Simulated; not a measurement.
# What a change does: single-point calculation on W2N3

System: W2N3 (Cm, 10 atoms in the cell).
Method of run 1: DFT PBE, scalar-relativistic, plane waves, PAW, no spin polarisation.

The structure derives from a Materials Project entry. Text and figures count atoms from 1; the logs count them from 0 in places.

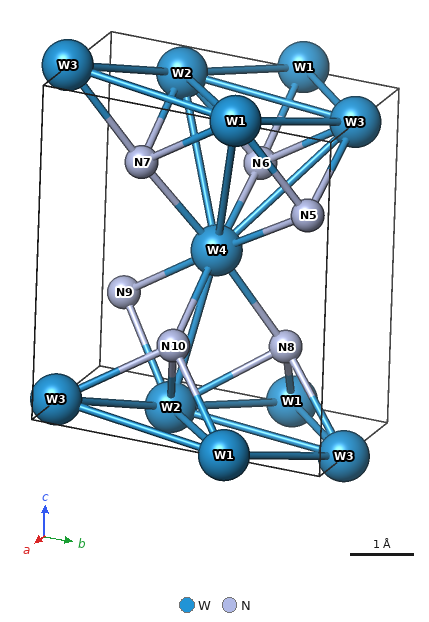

**Figure 1.** The structure as given in the input (ball-and-stick view of the cell of the calculation, seen slightly off an axis; atoms are numbered from 1 in the order of the input). Near neighbours in the crystal (not all of them lie inside the picture): W has 6 N at 2.10 to 2.13 Å and 7 W at 2.87 to 3.03 Å; W has 6 N at 2.07 to 2.10 Å and 8 W at 2.69 to 2.95 Å; W has 6 N at 2.02 to 2.09 Å and 4 W at 2.69 to 3.03 Å; N has 4 W at 2.02 to 2.13 Å.

**Input file, run 1**
```yaml
crystal:
  lattice:
    - [2.5105779481, -4.320835225, 0.0004481107]
    - [2.5105779481, 4.320835225, 0.0004481107]
    - [-1.6897714534, 0.0, 5.0925650072]
  atoms:
    - { symbol: W, position: [0.0060752736, 0.6691906631, 0.0085857413] }
    - { symbol: W, position: [0.3228512494, 0.3228512494, 0.9840625862] }
    - { symbol: W, position: [0.6691906631, 0.0060752736, 0.0085857413] }
    - { symbol: W, position: [0.5051563798, 0.5051563798, 0.5130566416] }
    - { symbol: "N", position: [0.9071077909, 0.9071077909, 0.7501969701] }
    - { symbol: "N", position: [0.2541682613, 0.5884019814, 0.7477420176] }
    - { symbol: "N", position: [0.5884019814, 0.2541682613, 0.7477420176] }
    - { symbol: "N", position: [0.4193325446, 0.7351809865, 0.250002659] }
    - { symbol: "N", position: [0.0964885627, 0.0964885627, 0.2522056193] }
    - { symbol: "N", position: [0.7351809865, 0.4193325446, 0.250002659] }
basis:
  ecutwfc: 420
kpoints:
  mp_grid: { grid: [10, 10, 8] }
hamiltonian:
  xc: pbe
scf:
  occupations: { method: gaussian, width: 0.15 }
output:
  forces: true
  stress: true
  eigenvalues: true
```

Launched with:
```bash
dft run input.yaml --threads 2 --pin off --max-ram 5120MiB --backend cpu --events-out ev --progress --plain --runs-dir out
```

Hardware: 2 threads of Arm Neoverse V1, 24 GiB of memory available, shared host.

**Output, shortened to warnings, some set-up lines, iterations and results (run 1)**
```
Basis set: ecut = 420 eV, 2153 PW (Γ), exchange–correlation on 72×72×72 points (8 copies of the dense FFT grid, shifted against one another)
Symmetry: 2 space group operations
k-points: 227 of 800 (time reversal used)
Initial density: superposition of atomic densities (neutral atoms: chi_scale 0, normalization atom), corrected by the library's trained network
[...]
SCF iter   1: F=—  HF=-43847.829861 eV  |F-HF|=—  |Δ(HF+E_count)|=         —  Δρ=1.68e-2  dr2=6.65e-1  ethr=1.77e-3  ⟨swp⟩=7.1  Hψ=48985  notcnv=0
SCF iter   2: F=—  HF=-43847.743785 eV  |F-HF|=—  |Δ(HF+E_count)|=   8.61e-2  Δρ=6.39e-3  dr2=6.03e-2  ethr=7.73e-4  ⟨swp⟩=2.0  Hψ=14425  notcnv=0  defer=3
SCF iter   3: F=—  HF=-43847.741371 eV  |F-HF|=—  |Δ(HF+E_count)|=   2.41e-3  Δρ=2.43e-3  dr2=6.06e-3  ethr=7.01e-5  ⟨swp⟩=2.0  Hψ=15832  notcnv=0  defer=3
SCF iter   4: F=—  HF=-43847.741421 eV  |F-HF|=—  |Δ(HF+E_count)|=   5.04e-5  Δρ=1.11e-3  dr2=2.15e-3  ethr=7.05e-6  ⟨swp⟩=2.0  Hψ=21230  notcnv=0  defer=3
SCF iter   5: F=—  HF=-43847.741074 eV  |F-HF|=—  |Δ(HF+E_count)|=   3.47e-4  Δρ=3.22e-4  dr2=2.86e-4  ethr=2.50e-6  ⟨swp⟩=2.0  Hψ=16005  notcnv=0  defer=3
SCF iter   6: F=—  HF=-43847.741048 eV  |F-HF|=—  |Δ(HF+E_count)|=   2.56e-5  Δρ=1.97e-4  dr2=8.56e-5  ethr=3.33e-7  ⟨swp⟩=2.0  Hψ=16255  notcnv=0  defer=3
SCF iter   7: F=—  HF=-43847.741124 eV  |F-HF|=—  |Δ(HF+E_count)|=   7.56e-5  Δρ=5.22e-5  dr2=6.57e-6  ethr=9.96e-8  ⟨swp⟩=2.0  Hψ=16321  notcnv=0  defer=214
SCF iter   8: F=—  HF=-43847.741125 eV  |F-HF|=—  |Δ(HF+E_count)|=   1.37e-6  Δρ=3.09e-5  dr2=2.55e-6  ethr=7.64e-9  ⟨swp⟩=2.0  Hψ=17674  notcnv=0  defer=226
SCF iter   9: F=—  HF=-43847.741125 eV  |F-HF|=—  |Δ(HF+E_count)|=   1.06e-7  Δρ=1.06e-5  dr2=1.49e-7  ethr=2.96e-9  ⟨swp⟩=2.0  Hψ=16153  notcnv=0  defer=235
SCF iter  10: F=-43847.741125 eV  HF=-43847.741125 eV  |F-HF|=2.33e-8  |Δ(HF+E_count)|=   5.65e-8  Δρ=5.67e-6  dr2=5.72e-8  ethr=1.16e-10  ⟨swp⟩=12.2  Hψ=53941  notcnv=0
SCF 1 converged in 10 iterations: F = -43847.741125 eV  dr2 = 5.72e-8
SCF converged after 10 iterations
Free energy (F): -43847.741125 eV
Harris-Foulkes:  -43847.741125 eV  (|F-HF|=2.33e-8)
Internal energy: -43847.737520 eV  (E = F + TS)
E sigma→0 (E₀):  -43847.739323 eV
Entropy (-TS):   -0.003606 eV (-0.361 meV/atom)
Fermi energy:    16.493869 eV
--- Per-component energies (eV) ---
  E_band       = -514.718796
  E_kinetic    = 2583.886024
  E_local      = -4875.433620  (includes V_loc(G=0)·N_el)
  E_nonlocal   = 268.663605
  E_hartree    = 1766.319686
  E_xc         = -1428.743068
  E_vxc        = -1413.920439  (∫ρ·V_xc dr)
  E_paw        = -35010.029808  (= ΣΔE_a)
  E_vpaw       = -610.549413  (= ΣTr[D̂ρ^β])
  E_aug_tail   = 0.000408  (compensation charges beyond the density's cutoff)
  E_ewald      = -7152.400746
  E_smearing   = -0.003606  (= −TS)
  E_closure    = 0.000000  (closes the sum)
  Σ components = -43847.741125   (vs F -43847.741125, Δ=0.00e0)
--- Forces (eV/Å), atoms counted from 1 ---
  atom   1  W     -0.03363653     0.03864988    -0.22582896
  atom   2  W      0.05452445     0.00000000    -0.58112974
  atom   3  W     -0.03363653    -0.03864988    -0.22582896
  atom   4  W     -0.00962536    -0.00000000     1.39178814
  atom   5  N     -0.23670688     0.00000000    -0.06023005
  atom   6  N      0.09577670    -0.13827863    -0.05534294
  atom   7  N      0.09577670     0.13827863    -0.05534294
  atom   8  N      0.04903032     0.05500180    -0.07198852
  atom   9  N     -0.03053417    -0.00000000    -0.04426393
  atom  10  N      0.04903032    -0.05500180    -0.07198852
  max |Σ_I F_I| component: 1.56e-4 eV/Å
--- Stress (GPa, compression-positive) ---
       -0.686778       0.000000       0.004980
        0.000000      -0.367157      -0.000000
        0.004979      -0.000000       0.780217
  P = ⅓ Tr σ = -0.0912 GPa (-0.912 kbar)
```

The input of run 2 differs as follows (lines with − go, lines with + come):
```diff
-  ecutwfc: 420
+  ecutwfc: "800 eV"
+  hubbard: { sites: [{ species: W, l: d, u_eff: 2.0 }], double_counting: amf }
```

How does run 2 compare with run 1?

The total energies belong to different models, so their difference says nothing on which is more stable or more accurate. The largest force goes from 1.392 to 1.288 eV/Å. The SCF takes 11 iterations against 10. The plane waves at Γ go from 2153 to 5715. On the same kind of shared host run 2 took about 2.8 times as long. The two runs start from different initial densities, which also moves the count.

**Output, shortened to warnings, some set-up lines, iterations and results (run 2)**
```
Basis set: ecut = 800 eV, 5715 PW (Γ), exchange–correlation on 96×96×100 points (8 copies of the dense FFT grid, shifted against one another)
Symmetry: 2 space group operations
k-points: 227 of 800 (time reversal used)
Initial density: superposition of atomic densities (chi_scale 0.1, normalization cell, long waves of neutral atoms under a Hubbard term (reshape's long-wave potential 0.03 eV rms, cloud 2.33 Å wide))
[...]
SCF iter   1: F=—  HF=-43853.237397 eV  |F-HF|=—  |Δ(HF+E_count)|=         —  Δρ=1.34e-1  dr2=2.44e1  ethr=3.10e-3  ⟨swp⟩=5.9  Hψ=45945  notcnv=0
SCF iter   2: F=—  HF=-43848.077282 eV  |F-HF|=—  |Δ(HF+E_count)|=    5.16e0  Δρ=4.23e-2  dr2=1.63e0  ethr=3.10e-3  ⟨swp⟩=4.4  Hψ=33544  notcnv=0  defer=776
SCF iter   3: F=—  HF=-43847.959788 eV  |F-HF|=—  |Δ(HF+E_count)|=   1.17e-1  Δρ=2.42e-2  dr2=6.13e-1  ethr=1.89e-3  ⟨swp⟩=2.4  Hψ=15440  notcnv=0  defer=597
SCF iter   4: F=—  HF=-43847.892675 eV  |F-HF|=—  |Δ(HF+E_count)|=   6.71e-2  Δρ=4.97e-3  dr2=9.14e-2  ethr=7.12e-4  ⟨swp⟩=2.9  Hψ=21803  notcnv=0  defer=597
SCF iter   5: F=—  HF=-43847.884651 eV  |F-HF|=—  |Δ(HF+E_count)|=   8.02e-3  Δρ=2.55e-3  dr2=1.87e-2  ethr=1.06e-4  ⟨swp⟩=2.1  Hψ=14642  notcnv=0  defer=593
SCF iter   6: F=—  HF=-43847.885983 eV  |F-HF|=—  |Δ(HF+E_count)|=   1.33e-3  Δρ=1.58e-3  dr2=3.70e-3  ethr=2.17e-5  ⟨swp⟩=2.0  Hψ=17214  notcnv=0  defer=593
SCF iter   7: F=—  HF=-43847.886062 eV  |F-HF|=—  |Δ(HF+E_count)|=   7.97e-5  Δρ=5.80e-4  dr2=5.19e-4  ethr=4.31e-6  ⟨swp⟩=2.0  Hψ=17494  notcnv=0  defer=593
SCF iter   8: F=—  HF=-43847.886357 eV  |F-HF|=—  |Δ(HF+E_count)|=   2.95e-4  Δρ=1.32e-4  dr2=2.46e-5  ethr=6.03e-7  ⟨swp⟩=2.0  Hψ=17384  notcnv=0  defer=593
SCF iter   9: F=—  HF=-43847.886375 eV  |F-HF|=—  |Δ(HF+E_count)|=   1.79e-5  Δρ=4.54e-5  dr2=2.33e-6  ethr=2.86e-8  ⟨swp⟩=2.0  Hψ=18200  notcnv=0  defer=597
SCF iter  10: F=—  HF=-43847.886377 eV  |F-HF|=—  |Δ(HF+E_count)|=   2.30e-6  Δρ=3.46e-5  dr2=1.39e-6  ethr=2.71e-9  ⟨swp⟩=2.1  Hψ=18826  notcnv=0  defer=597
SCF iter  11: F=-43847.886377 eV  HF=-43847.886377 eV  |F-HF|=2.10e-8  |Δ(HF+E_count)|=   8.96e-9  Δρ=6.76e-6  dr2=5.11e-8  ethr=1.16e-10  ⟨swp⟩=13.8  Hψ=68989  notcnv=0
SCF 1 converged in 11 iterations: F = -43847.886377 eV  dr2 = 5.11e-8
SCF converged after 11 iterations
Free energy (F): -43847.886377 eV
Harris-Foulkes:  -43847.886377 eV  (|F-HF|=2.10e-8)
Internal energy: -43847.883180 eV  (E = F + TS)
E sigma→0 (E₀):  -43847.884779 eV
Entropy (-TS):   -0.003197 eV (-0.320 meV/atom)
Fermi energy:    16.480461 eV
--- Per-component energies (eV) ---
  E_band       = -515.017916
  E_kinetic    = 2583.563919
  E_local      = -4875.427949  (includes V_loc(G=0)·N_el)
  E_nonlocal   = 269.011048
  E_hartree    = 1766.259489
  E_xc         = -1428.671209
  E_vxc        = -1413.828379  (∫ρ·V_xc dr)
  E_hubbard    = -0.120615  (on-site DFT+U / exact-exchange correction)
  E_vhub       = -0.241234  (the Hubbard potential's part of the band-sum identity)
  E_paw        = -35010.097113  (= ΣΔE_a)
  E_vpaw       = -610.613397  (= ΣTr[D̂ρ^β])
  E_aug_tail   = -0.000005  (compensation charges beyond the density's cutoff)
  E_ewald      = -7152.400746
  E_smearing   = -0.003197  (= −TS)
  E_closure    = -0.000000  (closes the sum)
  Σ components = -43847.886377   (vs F -43847.886377, Δ=0.00e0)
DFT+U double counting: amf (around mean field; hamiltonian.hubbard.double_counting)
--- Forces (eV/Å), atoms counted from 1 ---
  atom   1  W     -0.03052791     0.04527252    -0.17951018
  atom   2  W      0.05072950     0.00000000    -0.49477724
  atom   3  W     -0.03052791    -0.04527252    -0.17951018
  atom   4  W     -0.02448769    -0.00000000     1.28760451
  atom   5  N     -0.25639789     0.00000000    -0.09564313
  atom   6  N      0.11211063    -0.19193439    -0.09400101
  atom   7  N      0.11211063     0.19193439    -0.09400101
  atom   8  N      0.05928945     0.05894902    -0.05671309
  atom   9  N     -0.05157089    -0.00000000    -0.03665955
  atom  10  N      0.05928945    -0.05894902    -0.05671309
  max |Σ_I F_I| component: 7.60e-5 eV/Å
--- Stress (GPa, compression-positive) ---
       -0.721751       0.000000       0.043436
        0.000000      -0.414669      -0.000000
        0.043436      -0.000000       0.795472
  P = ⅓ Tr σ = -0.1136 GPa (-1.136 kbar)
Occupation matrices written to [file]
```

**The two runs side by side**

```csv
quantity,run 1,run 2
outcome,converged,converged
free energy per atom (eV),−4384.7741,−4384.7886
gap on the mesh (eV),0.00,0.00
pressure (GPa),−0.09,−0.11
largest force (eV/Å),1.392,1.288
SCF iterations,10,11
irreducible k-points,227,227
plane waves at Γ,2153,5715
wall time (shared host),75 s,3.5 min
```

For both runs: Spin–orbit coupling is left out, which matters for W.
